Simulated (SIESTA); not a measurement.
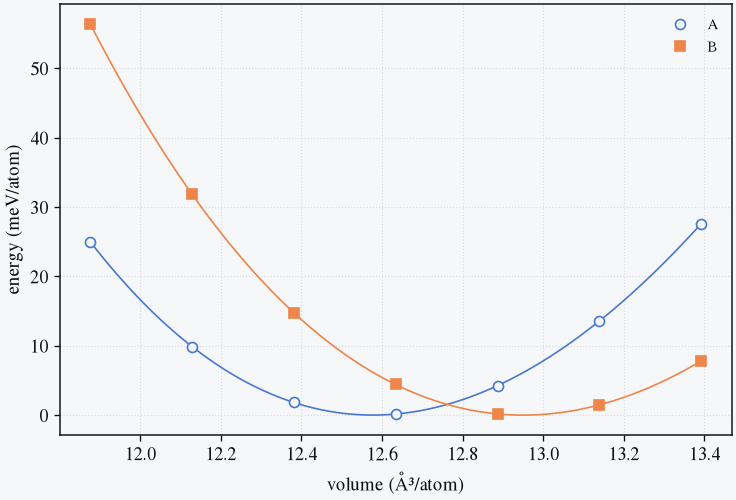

The figure compares two calculations of the energy against volume, each curve from its own zero. The first is for SiO₂, space group P3_221 (No. 154).

The cell holds 9 atoms.

Calculation (SIESTA 5.4.2): DFT in numerical atomic orbitals with pseudopotentials, no spin polarisation; energies at scaled volumes of the given cell, shape and fractions fixed, counted from the fit's minimum, third-order Birch-Murnaghan fit. Level: LDA.

- k mesh: 4×4×4
- occupations: Fermi–Dirac
- smearing width: 0.05 eV
- potentials: PseudoDojo 0.4 standard, converted to PSML, two zetas on semicore shells
- program settings: basis DZP, mesh cutoff 800 Ry

In the second, the level changes from LDA to PBEsol.

Q: Which of A and B is the second calculation, and what did the change do?

A: B. The equilibrium volume rises from 12.58 to 12.95 Å³/atom (+2.9 %) and the bulk modulus falls from 186 to 176 GPa (−5.4 %).

For both, limits of the calculation: mulliken charges of long orbitals; the atomic fractions, and in a volume scan the shape, are frozen while scaling, which makes layered, chain and framework solids too stiff.

V0 and the bulk modulus come from third-order Birch–Murnaghan fits.

Wall times with 9 atoms in the input: LDA single point (7 runs), 71 to 86 s each; PBEsol single point (7 runs), 91 s to 1.8 min each; LDA equation of state, 9.1 min; PBEsol equation of state, 12 min. They ran on one thread of Arm Neoverse V1 or Arm Neoverse V2. Each time covers all that its run computed. The hosts were shared with other jobs.
